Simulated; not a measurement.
The calculation's input:

```
crystal:
  lattice:
    - [2.8795009639, 0.0, 0.0]
    - [0.039072758, 2.8792794796, 0.0]
    - [0.0174953863, 0.0172449008, 5.1763391994]
  atoms:
    - { symbol: Cu, position: [0.0, 0.5, 0.0] }
    - { symbol: Cu, position: [0.5, 0.0, 0.5] }
    - { symbol: O, position: [0.99842397, 0.00167178, 0.7498871] }
    - { symbol: O, position: [0.00157603, 0.99832822, 0.2501129] }
hamiltonian:
  xc: pbesol
  pseudopotentials: { kind: paw }
kpoints:
  mp_grid: { grid: [8, 8, 6] }
scf:
  occupations: { method: fermi_dirac, width: 0.05 }
  n_extra_bands: 10
output:
  forces: true
  stress: true
  eigenvalues: true
  dos: { projected: false, de: 0.05, nscf_kmesh: { grid: [12, 12, 9] } }
  write_density: true
  write_potential: true
  elf: true
  volumetric_format: npy
```

Launched as:

```sh
dft run input.yaml --threads 2 --pin off --max-ram 5632MiB --backend cpu --events-out ev --progress --plain --runs-dir out
```

Below, planes, directions and counts refer to the conventional cell (a = 4.10 Å, b = 4.04 Å, c = 5.18 Å, α = 90.00°, β = 90.27°, γ = 90.00°).

Space group C2/c (the run itself found P-1); a cell that goes back to a database of computed crystals (as listed there, or changed since), not necessarily the ambient phase; computed pressure about −2 GPa in this cell.

These are results of Kohn-Sham DFT of a periodic cell, PBEsol, built-in PAW, not measurements.

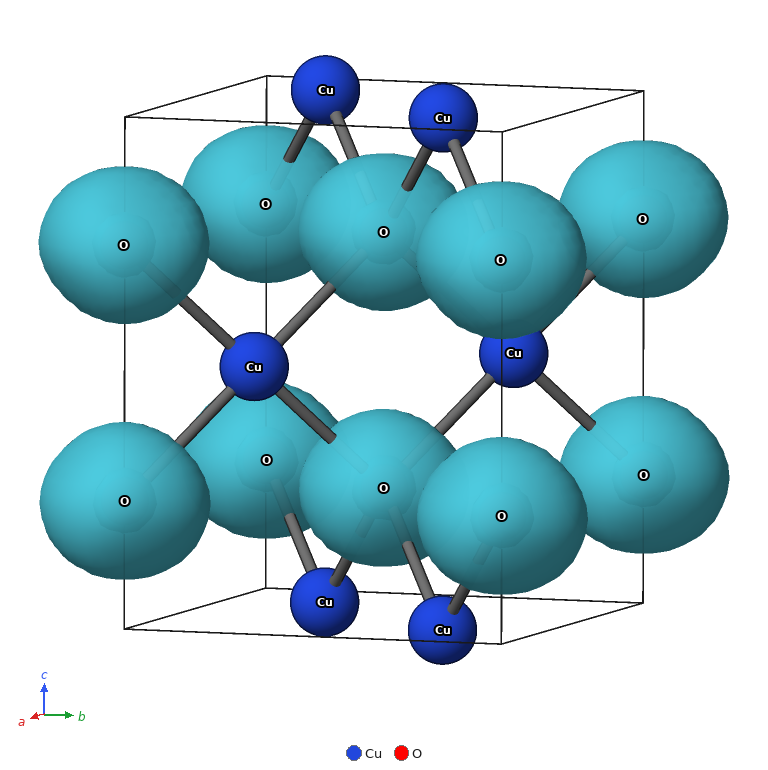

CuO. Isosurface of the ELF at 0.65 (cyan), seen slightly off an axis. Only the valence region is drawn (cores and ρ < 0.01 e/Å³ removed). Sticks mark near contacts.

Core electrons are frozen (PAW), and the valence fields are smoothed inside the atomic spheres.

Identify the bonds, lone pairs and shells in this picture.

At this value the surface marks out four regions wrapped around O (the valence shell of each), counted in one cell of 8 atoms. Any copies at cell faces, edges or corners count once.

Values along some short contacts:
Cu–O (1.94 Å): the ELF peaks at about 0.85 in the valence shell of O, 0.6 Å from its nucleus, and is about 0.20 at the midpoint: no shared electron pair shows on this line.

Does the calculation make it a metal, or give it a gap?

It has no gap at the Fermi level in this calculation; for some compounds with open d or f shells that is a failure of the functional, or of the magnetic order tried, and not a property.

Run time: a run of the calculation behind this (4 atoms in its input) needed 18 s of wall time on 2 threads of Arm Neoverse V2, with a peak memory of 0.75 GiB. The host was shared with other jobs. The program was a development build.
